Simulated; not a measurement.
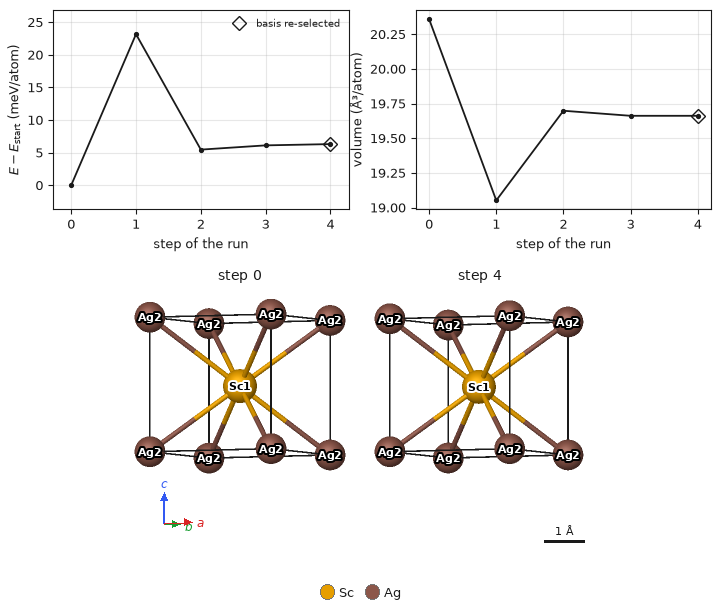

First and last geometry of a relaxation of crystalline ScAg (set up in Pm-3m), with the history of the run. The picture is a ball-and-stick view of the cell of the calculation, seen from a free direction.

Case: relaxed at 3 GPa.

Theory: DFT PBE, scalar-relativistic, plane waves, PAW.

Input
```yaml
crystal:
  lattice:
    - [3.4403195389, 0.0, 0.0]
    - [0.0, 3.4403195389, 0.0]
    - [0.0, 0.0, 3.4403195389]
  atoms:
    - { symbol: Sc, position: [0.5, 0.5, 0.5] }
    - { symbol: Ag, position: [0.0, 0.0, 0.0] }
basis:
  ecutwfc: 420
kpoints:
  mp_grid: { grid: [12, 12, 12] }
hamiltonian:
  xc: pbe
scf:
  occupations: { method: fermi_dirac, width: 0.15 }
output:
  forces: true
  stress: true
  eigenvalues: true
relax:
  adjacent_minimum: "off"
  f_tol: 0.001
  max_steps: 60
  cell: { stress_tol: 0.02, p_target: 3.0 }
```

Read the history and describe the run.

Answer. It converged. After 3 accepted moves (4 points after the start) the energy has risen by 6.3 meV per atom. With the target pressure of 3 GPa, the enthalpy E + pV changes by −6.7 meV per atom. All forces vanish by symmetry, so only the cell relaxes. The pressure goes from 0.00 to 3.00 GPa. The SCF was repeated once at an unchanged geometry on a basis and grid sized afresh for the cell, which shifted the energy by 0.2 meV per atom at most. The atoms keep their places relative to the cell (all moves are under 0.005 Å). Cell: a = b = c 3.440 → 3.401 Å (−1.2 %). Volume −3.4 %. Near-neighbour distances that change, for instance: Sc1–Ag2 2.979 → 2.945 Å. The space group stays Pm-3m (No. 221). The run took about 16 core-seconds on a shared host.
